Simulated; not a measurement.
Molecular dynamics of LiBr (part 1 of 4)

System: LiBr (16 atoms in the cell).
Method: DFT, r2SCAN, plane waves, PAW, no spin polarisation.

The structure derives from an entry of the Crystallography Open Database. The geometry comes from this level: r2SCAN. It belongs to a series of runs on one base structure; here: NVT, Nosé–Hoover thermostat at 1000 K.

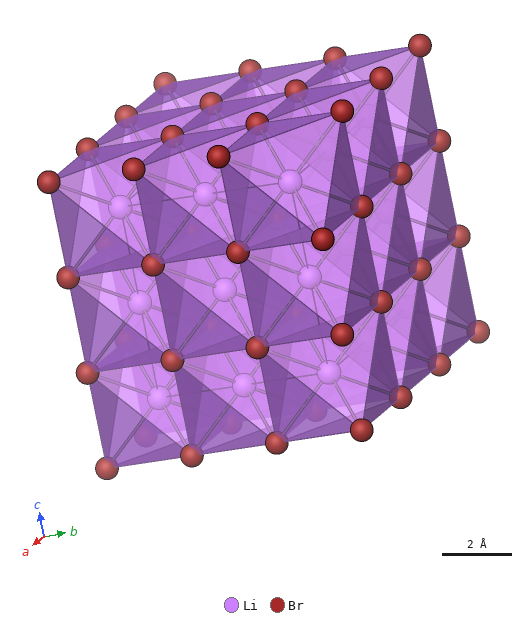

Fig. 1: The structure as given in the input (polyhedral view of the cell of the calculation, seen slightly off an axis; polyhedra are completed across the faces of the cell). An atom can appear more than once, as a periodic image.

**Summary**

- outcome: finished
- mean temperature over the second half: 634 K
- trajectory: 30 steps, 30 fs
- ensemble: nvt_nose_hoover
- temperature in the input: 1000 K
- time step: 1.0 fs
- space group of the start (tolerance 0.01 Å): Fm-3m (225)
- electrons treated: 80
- potential energy (free energy of the electrons) (last step): −24010.7415 eV
- Fermi energy (last step): 4.887 eV
- largest force (length of the vector) (last step): 1.089 eV/Å
- hardware: 4 threads of Arm Neoverse V2, 24 GiB of memory available, shared host
- wall time: 2.4 min (CPU time 9.4 min)
- peak memory: 1.7 GiB

The k-point mesh may be coarse for a cell of this size, so the results may not be converged. So short a trajectory is not equilibrated. The mean temperature stays far from the 1000 K of the thermostat over the second half: the run isn't equilibrated.

**Input file**
```yaml
crystal:
  lattice:
    - [0.0, 5.4790971664, 5.4790971664]
    - [5.4790971664, 0.0, 5.4790971664]
    - [5.4790971664, 5.4790971664, 0.0]
  atoms:
    - { symbol: Li, position: [0.0, 0.0, 0.0] }
    - { symbol: Br, position: [0.25, 0.25, 0.25] }
    - { symbol: Li, position: [0.0, 0.0, 0.5] }
    - { symbol: Br, position: [0.25, 0.25, 0.75] }
    - { symbol: Li, position: [0.0, 0.5, 0.0] }
    - { symbol: Br, position: [0.25, 0.75, 0.25] }
    - { symbol: Li, position: [0.0, 0.5, 0.5] }
    - { symbol: Br, position: [0.25, 0.75, 0.75] }
    - { symbol: Li, position: [0.5, 0.0, 0.0] }
    - { symbol: Br, position: [0.75, 0.25, 0.25] }
    - { symbol: Li, position: [0.5, 0.0, 0.5] }
    - { symbol: Br, position: [0.75, 0.25, 0.75] }
    - { symbol: Li, position: [0.5, 0.5, 0.0] }
    - { symbol: Br, position: [0.75, 0.75, 0.25] }
    - { symbol: Li, position: [0.5, 0.5, 0.5] }
    - { symbol: Br, position: [0.75, 0.75, 0.75] }
kpoints:
  mp_grid: { grid: [2, 2, 2] }
hamiltonian:
  xc: r2scan
scf:
  occupations: { method: fermi_dirac, width: 0.086 }
md:
  ensemble: nvt_nose_hoover
  temperature: 1000
  timestep: 1.0
  n_steps: 30
  initial_velocities: maxwell_boltzmann
  seed: 1058
```

Launch command:
```bash
dft run input.yaml --threads 4 --pin off --max-ram 3686MiB --backend cpu --events-out ev --progress --plain --runs-dir out
```

**What the program printed**
```
Warning: md: disabling space-group detection — thermal motion breaks the input geometry's symmetry, so no spatial operation reduces the k-mesh or symmetrises the density; time reversal is kept, so that k and −k are solved as one point where they differ and the mesh holds both, and exact exchange and, on two spinor components, a DFT+U term hold to it where the run has them: on two components no moment then forms, and a state that bears one, which a typed moment (crystal.atoms[].spin; refused beside efield: under a hybrid functional) reaches, can lie lower, under hf by electronvolts; crystal.symmetry.detect: false (a key that needs symmetry detection or time reversal refuses this as the deck is read) with time_reversal: false beside it drops time reversal too
Engine: dft, aarch64-unknown-linux-gnu
Pseudopotentials: kind: paw
Pseudopotential: Li, paw, valence charge 3, recommended cutoff 500 eV (meta_gga), Li.paw
Pseudopotential: Br, paw, valence charge 7, recommended cutoff 500 eV (meta_gga), Br.paw
Functional definition: r2SCAN
  parameter k0 = 0.174
  parameter k1 = 0.065
  parameter a1 = 4.9479
  exchange = r2scan_x(k0 = k0, k1 = k1, a1 = a1)
  correlation = r2scan_c
Crystal: 16 atoms, lattice volume = 328.971 Å³
Basis set: ecut = 500 eV, 8363 PW (Γ), exchange–correlation on 240×240×240 points (64 copies of the dense FFT grid, shifted against one another)
Bands: 56, of which v1, the nominal top of the filled ones, is band 40 counted from 1 (39 counted from 0)
Symmetry: 1 space group operations
k-points: 8
Non-local potential: Li, projectors of the file, l = 0: 3, l = 1: 2, l = 2: 1
Non-local potential: Br, projectors of the file, l = 0: 2, l = 1: 2, l = 2: 2
PAW form: soft (Blöchl's): semilocal exchange-correlation on the pseudo side does not see the compensation charge
PAW frozen core: Br, regenerated for the run's functional (the file was generated under x = pbe(κ = 0.804, μ = 0.2195149727645171), c = pbe(β = 0.06672455060314922))
PAW one-centre angular grid: Li, 302 points (default); XC on 327 of its mesh's 2665 points in the sphere
PAW one-centre angular grid: Br, 302 points (default); XC on 160 Gauss nodes
Initial density: superposition of atomic densities (neutral atoms: chi_scale 0, normalization atom), corrected by the library's trained network
Initial wavefunctions: pseudopotential atomic-orbital guess
Functional: x = r2scan, c = r2scan; τ floored in thin density (d = 2e-4 eV/Å³)
SCF iter   1: F=—  HF=-24011.491005 eV  |F-HF|=—  |Δ(HF+E_count)|=         —  Δρ=2.50e-3  dr2=2.69e-2  dr2_τ=2.33e-2  ethr=1.77e-3  ⟨swp⟩=14.5  Hψ=2938  notcnv=0
preconditioner: auto → Resta (q_TF=auto, 2.155 Å⁻¹)  ε∞=2.6  [insulator: Δε(μ)=5.881 eV  Ē_g=12.862 eV  σ=0.086 eV  W_gap=1.00  n_scr=58 (ndim 8)  ℏωp=16.4 eV  f_vac=0.000  D(μ)=0.00/eV (n_scr^D=0)  ε∞_Penn≈2.6]
SCF iter   2: F=—  HF=-24011.637119 eV  |F-HF|=—  |Δ(HF+E_count)|=   1.46e-1  Δρ=1.49e-3  dr2=1.02e-2  dr2_τ=1.95e-4  ethr=3.37e-5  ⟨swp⟩=2.0  Hψ=834  notcnv=0  defer=70
SCF iter   3: F=—  HF=-24011.637994 eV  |F-HF|=—  |Δ(HF+E_count)|=   8.75e-4  Δρ=2.47e-4  dr2=1.85e-4  dr2_τ=1.16e-5  ethr=1.28e-5  ⟨swp⟩=2.0  Hψ=570  notcnv=0  defer=46
automatic band count: iteration 3 solves 53 bands in place of 56: the levels show a gap, and the empty bands left out lie too high to hold charge; the band table lists the bands solved (type scf.n_extra_bands for more)
SCF iter   4: F=—  HF=-24011.638166 eV  |F-HF|=—  |Δ(HF+E_count)|=   1.72e-4  Δρ=6.01e-5  dr2=1.26e-5  dr2_τ=1.03e-6  ethr=2.31e-7  ⟨swp⟩=2.0  Hψ=634  notcnv=0  defer=46
SCF iter   5: F=—  HF=-24011.638378 eV  |F-HF|=—  |Δ(HF+E_count)|=   2.13e-4  Δρ=1.01e-5  dr2=5.06e-7  dr2_τ=1.27e-8  ethr=1.58e-8  ⟨swp⟩=2.1  Hψ=702  notcnv=0  defer=46
SCF iter   6: F=-24011.638379 eV  HF=-24011.638379 eV  |F-HF|=1.26e-9  |Δ(HF+E_count)|=   2.53e-7  Δρ=1.13e-6  dr2=5.96e-9  dr2_τ=1.40e-10  ethr=2.00e-11  ⟨swp⟩=3.0  Hψ=1750  notcnv=0
SCF 1 converged in 6 iterations: F = -24011.638379 eV  dr2 = 5.96e-9
  greatest PAW one-centre occupation: 0.999 electrons in one spin orbital (limit 2), on the Li atom at site 4 (counted from 0), in its partial waves of l = 0
md step     0: t =     0.00 fs  T =  1000.0 K  F+E_penalty+E_count = -24011.63837873 eV  E_kin = 1.938900 eV  conserved = -24009.69947875 eV  (6 SCF iters)
Initial density: handed on by an earlier stage of this run
Initial wavefunctions: those handed on with the density
iter 1 solved again at ethr=2.34e-6 eV; its pass at ethr=3.10e-3 eV (dr2=1.87e-3 eV) is discarded
SCF iter   1: F=—  HF=-24011.633726 eV  |F-HF|=—  |Δ(HF+E_count)|=         —  Δρ=1.01e-3  dr2=1.92e-3  dr2_τ=3.10e-3  ethr=2.34e-6  ⟨swp⟩=3.6  Hψ=2477  notcnv=0
automatic band count: iteration 1 solves 53 bands in place of 56: the levels show a gap, and the empty bands left out lie too high to hold charge; the band table lists the bands solved (type scf.n_extra_bands for more)
preconditioner: auto → Resta (q_TF=auto, 2.155 Å⁻¹)  ε∞=2.7  [insulator: Δε(μ)=5.870 eV  Ē_g=12.505 eV  σ=0.086 eV  W_gap=1.00  n_scr=58 (ndim 8)  ℏωp=16.4 eV  f_vac=0.000  D(μ)=0.00/eV (n_scr^D=0)  ε∞_Penn≈2.7]
SCF iter   2: F=—  HF=-24011.635408 eV  |F-HF|=—  |Δ(HF+E_count)|=   1.68e-3  Δρ=5.46e-4  dr2=5.70e-4  dr2_τ=7.29e-5  ethr=2.34e-6  ⟨swp⟩=2.4  Hψ=750  notcnv=0
SCF iter   3: F=—  HF=-24011.635695 eV  |F-HF|=—  |Δ(HF+E_count)|=   2.87e-4  Δρ=4.68e-5  dr2=8.01e-6  dr2_τ=7.04e-7  ethr=7.12e-7  ⟨swp⟩=2.8  Hψ=750  notcnv=0
SCF iter   4: F=—  HF=-24011.635900 eV  |F-HF|=—  |Δ(HF+E_count)|=   2.05e-4  Δρ=1.29e-5  dr2=5.09e-7  dr2_τ=5.70e-8  ethr=1.00e-8  ⟨swp⟩=2.0  Hψ=713  notcnv=0
SCF iter   5: F=—  HF=-24011.635900 eV  |F-HF|=—  |Δ(HF+E_count)|=   6.41e-7  Δρ=3.93e-6  dr2=3.79e-8  dr2_τ=3.34e-9  ethr=6.36e-10  ⟨swp⟩=2.0  Hψ=737  notcnv=0
SCF iter   6: F=-24011.635900 eV  HF=-24011.635900 eV  |F-HF|=3.64e-12  |Δ(HF+E_count)|=   4.91e-8  Δρ=5.85e-7  dr2=1.60e-9  dr2_τ=9.54e-11  ethr=2.00e-11  ⟨swp⟩=4.0  Hψ=1351  notcnv=0
SCF 2 converged in 6 iterations: F = -24011.635900 eV  dr2 = 1.60e-9
  greatest PAW one-centre occupation: 0.999 electrons in one spin orbital (limit 2), on the Li atom at site 2 (counted from 0), in its partial waves of l = 0
md step     1: t =     1.00 fs  T =   998.7 K  F+E_penalty+E_count = -24011.63590024 eV  E_kin = 1.936424 eV  conserved = -24009.69947663 eV  (6 SCF iters)
[... from here on the SCF iterations and repeated set-up lines of each step are left out, up to the last step ...]
SCF 3 converged in 6 iterations: F = -24011.628502 eV  dr2 = 1.57e-9
md step     2: t =     2.00 fs  T =   994.9 K  F+E_penalty+E_count = -24011.62850184 eV  E_kin = 1.929033 eV  conserved = -24009.69946937 eV  (6 SCF iters)
SCF 4 converged in 6 iterations: F = -24011.616283 eV  dr2 = 1.51e-9
md step     3: t =     3.00 fs  T =   988.6 K  F+E_penalty+E_count = -24011.61628344 eV  E_kin = 1.916829 eV  conserved = -24009.69945749 eV  (6 SCF iters)
SCF 5 converged in 6 iterations: F = -24011.599399 eV  dr2 = 1.49e-9
md step     4: t =     4.00 fs  T =   979.9 K  F+E_penalty+E_count = -24011.59939882 eV  E_kin = 1.899966 eV  conserved = -24009.69944364 eV  (6 SCF iters)
SCF 6 converged in 3 iterations: F = -24011.578052 eV  dr2 = 4.99e-9
md step     5: t =     5.00 fs  T =   968.9 K  F+E_penalty+E_count = -24011.57805174 eV  E_kin = 1.878647 eV  conserved = -24009.69942972 eV  (3 SCF iters)
SCF 7 converged in 3 iterations: F = -24011.552489 eV  dr2 = 1.29e-9
md step     6: t =     6.00 fs  T =   955.8 K  F+E_penalty+E_count = -24011.55248947 eV  E_kin = 1.853130 eV  conserved = -24009.69941112 eV  (3 SCF iters)
SCF 8 converged in 3 iterations: F = -24011.523012 eV  dr2 = 7.79e-10
md step     7: t =     7.00 fs  T =   940.6 K  F+E_penalty+E_count = -24011.52301200 eV  E_kin = 1.823716 eV  conserved = -24009.69938974 eV  (3 SCF iters)
SCF 9 converged in 3 iterations: F = -24011.489961 eV  dr2 = 6.97e-10
md step     8: t =     8.00 fs  T =   923.6 K  F+E_penalty+E_count = -24011.48996099 eV  E_kin = 1.790750 eV  conserved = -24009.69936803 eV  (3 SCF iters)
SCF 10 converged in 2 iterations: F = -24011.453721 eV  dr2 = 2.07e-9
md step     9: t =     9.00 fs  T =   905.0 K  F+E_penalty+E_count = -24011.45372050 eV  E_kin = 1.754625 eV  conserved = -24009.69934210 eV  (2 SCF iters)
SCF 11 converged in 6 iterations: F = -24011.414708 eV  dr2 = 1.35e-9
md step    10: t =    10.00 fs  T =   884.9 K  F+E_penalty+E_count = -24011.41470787 eV  E_kin = 1.715763 eV  conserved = -24009.69931181 eV  (6 SCF iters)
SCF 12 converged in 3 iterations: F = -24011.373375 eV  dr2 = 7.03e-10
md step    11: t =    11.00 fs  T =   863.7 K  F+E_penalty+E_count = -24011.37337516 eV  E_kin = 1.674615 eV  conserved = -24009.69928383 eV  (3 SCF iters)
SCF 13 converged in 3 iterations: F = -24011.330199 eV  dr2 = 6.51e-10
md step    12: t =    12.00 fs  T =   841.5 K  F+E_penalty+E_count = -24011.33019929 eV  E_kin = 1.631668 eV  conserved = -24009.69925304 eV  (3 SCF iters)
SCF 14 converged in 2 iterations: F = -24011.285680 eV  dr2 = 7.67e-9
md step    13: t =    13.00 fs  T =   818.7 K  F+E_penalty+E_count = -24011.28568032 eV  E_kin = 1.587425 eV  conserved = -24009.69922096 eV  (2 SCF iters)
SCF 15 converged in 3 iterations: F = -24011.240334 eV  dr2 = 7.84e-10
md step    14: t =    14.00 fs  T =   795.5 K  F+E_penalty+E_count = -24011.24033362 eV  E_kin = 1.542405 eV  conserved = -24009.69918900 eV  (3 SCF iters)
SCF 16 converged in 2 iterations: F = -24011.194679 eV  dr2 = 5.17e-9
md step    15: t =    15.00 fs  T =   772.2 K  F+E_penalty+E_count = -24011.19467950 eV  E_kin = 1.497131 eV  conserved = -24009.69915700 eV  (2 SCF iters)
SCF 17 converged in 3 iterations: F = -24011.149238 eV  dr2 = 1.05e-9
md step    16: t =    16.00 fs  T =   748.9 K  F+E_penalty+E_count = -24011.14923794 eV  E_kin = 1.452126 eV  conserved = -24009.69912647 eV  (3 SCF iters)
SCF 18 converged in 2 iterations: F = -24011.104515 eV  dr2 = 2.59e-9
md step    17: t =    17.00 fs  T =   726.1 K  F+E_penalty+E_count = -24011.10451489 eV  E_kin = 1.407902 eV  conserved = -24009.69909427 eV  (2 SCF iters)
SCF 19 converged in 3 iterations: F = -24011.060997 eV  dr2 = 2.23e-10
md step    18: t =    18.00 fs  T =   704.0 K  F+E_penalty+E_count = -24011.06099703 eV  E_kin = 1.364942 eV  conserved = -24009.69906467 eV  (3 SCF iters)
SCF 20 converged in 2 iterations: F = -24011.019139 eV  dr2 = 1.54e-9
md step    19: t =    19.00 fs  T =   682.7 K  F+E_penalty+E_count = -24011.01913885 eV  E_kin = 1.323703 eV  conserved = -24009.69903889 eV  (2 SCF iters)
SCF 21 converged in 6 iterations: F = -24010.979353 eV  dr2 = 1.08e-9
md step    20: t =    20.00 fs  T =   662.5 K  F+E_penalty+E_count = -24010.97935295 eV  E_kin = 1.284599 eV  conserved = -24009.69901618 eV  (6 SCF iters)
SCF 22 converged in 3 iterations: F = -24010.942000 eV  dr2 = 5.18e-10
md step    21: t =    21.00 fs  T =   643.7 K  F+E_penalty+E_count = -24010.94199986 eV  E_kin = 1.247991 eV  conserved = -24009.69899766 eV  (3 SCF iters)
SCF 23 converged in 2 iterations: F = -24010.907380 eV  dr2 = 1.07e-8
md step    22: t =    22.00 fs  T =   626.2 K  F+E_penalty+E_count = -24010.90738016 eV  E_kin = 1.214181 eV  conserved = -24009.69898364 eV  (2 SCF iters)
SCF 24 converged in 3 iterations: F = -24010.875727 eV  dr2 = 9.27e-10
md step    23: t =    23.00 fs  T =   610.3 K  F+E_penalty+E_count = -24010.87572749 eV  E_kin = 1.183405 eV  conserved = -24009.69897399 eV  (3 SCF iters)
SCF 25 converged in 2 iterations: F = -24010.847204 eV  dr2 = 3.71e-9
md step    24: t =    24.00 fs  T =   596.1 K  F+E_penalty+E_count = -24010.84720370 eV  E_kin = 1.155825 eV  conserved = -24009.69896910 eV  (2 SCF iters)
SCF 26 converged in 2 iterations: F = -24010.821895 eV  dr2 = 9.65e-9
md step    25: t =    25.00 fs  T =   583.6 K  F+E_penalty+E_count = -24010.82189536 eV  E_kin = 1.131529 eV  conserved = -24009.69896923 eV  (2 SCF iters)
SCF 27 converged in 2 iterations: F = -24010.799813 eV  dr2 = 1.55e-8
md step    26: t =    26.00 fs  T =   572.8 K  F+E_penalty+E_count = -24010.79981252 eV  E_kin = 1.110529 eV  conserved = -24009.69897407 eV  (2 SCF iters)
SCF 28 converged in 3 iterations: F = -24010.780892 eV  dr2 = 1.76e-10
md step    27: t =    27.00 fs  T =   563.6 K  F+E_penalty+E_count = -24010.78089215 eV  E_kin = 1.092767 eV  conserved = -24009.69898295 eV  (3 SCF iters)
SCF 29 converged in 2 iterations: F = -24010.765005 eV  dr2 = 4.05e-9
md step    28: t =    28.00 fs  T =   556.0 K  F+E_penalty+E_count = -24010.76500453 eV  E_kin = 1.078114 eV  conserved = -24009.69899544 eV  (2 SCF iters)
SCF 30 converged in 2 iterations: F = -24010.751961 eV  dr2 = 9.68e-9
md step    29: t =    29.00 fs  T =   550.0 K  F+E_penalty+E_count = -24010.75196077 eV  E_kin = 1.066385 eV  conserved = -24009.69901148 eV  (2 SCF iters)
iter 1 solved again at ethr=5.71e-7 eV; its pass at ethr=3.10e-3 eV (dr2=4.57e-4 eV) is discarded
```
